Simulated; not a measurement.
System: antifluorite-type Rb2S, space group Fm-3m (No. 225), 3 atoms in the primitive cell, relaxed with r2SCAN; cubic a = 7.769 Å. Starting point: PBE, built-in PAW set, no spin polarisation, no spin-orbit coupling, 4×4×4 k mesh, 420 eV cutoff, fixed occupations. Many-body step: G0W0 with empty bands 349, screening cutoff 120 eV and frequency treatment contour deformation.

In PBE the smallest gap over these k points is 2.02 eV, with direct gaps of 2.39 eV at Γ, 3.24 eV at X and 3.39 eV at W.

Question: What does G0W0 give?

Answer: Over the k points that were corrected, the smallest gap goes from 2.02 eV in PBE (X to Γ) to 3.39 eV in G0W0 (X to Γ), a change of +1.37 eV (+68 %). Counted from the valence top, the lowest empty level moves by +1.37 eV at Γ, +1.41 eV at X and +1.40 eV at W; over the 8 points that were corrected the shifts run from +1.37 to +1.43 eV: a spread of 0.06 eV on a mean of 1.41 eV, so one scissor shift describes this level well. The quasiparticle weight (renormalisation factor) lies between 0.73 and 0.82 for the top filled and first empty levels.

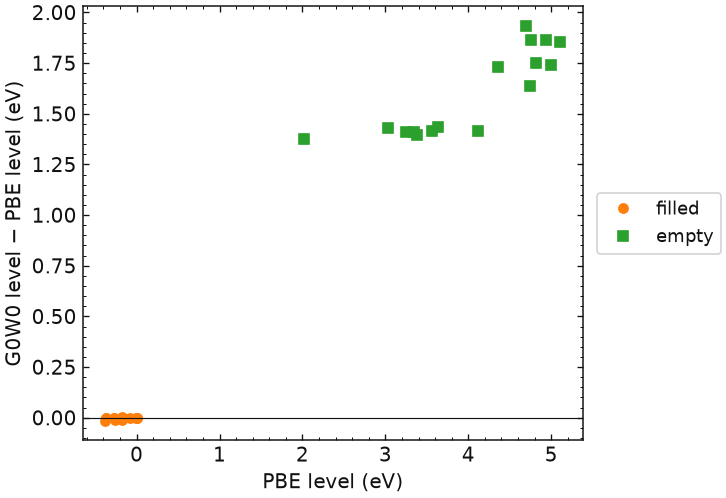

Change of each level from PBE to G0W0 against its PBE energy, both sets counted from their own valence top.

| k point | PBE direct gap (eV) | G0W0 direct gap (eV) |
| --- | --- | --- |
| Γ | 2.39 | 3.76 |
| X | 3.24 | 4.65 |
| W | 3.39 | 4.79 |

The k mesh is thin for GW. Bands, cutoffs and mesh are finite, so these values aren't at the basis limit.

The run behind this (3 atoms in its input) needed 71 s on 2 threads of Intel Xeon Platinum 8259CL (Skylake/Cascade Lake). Command: `dft run input.yaml --threads 2 --pin off --max-ram 2211MiB --backend cpu --events-out ev --progress --plain --runs-dir out`. The host was shared, so the time is rough. The program was a development build.
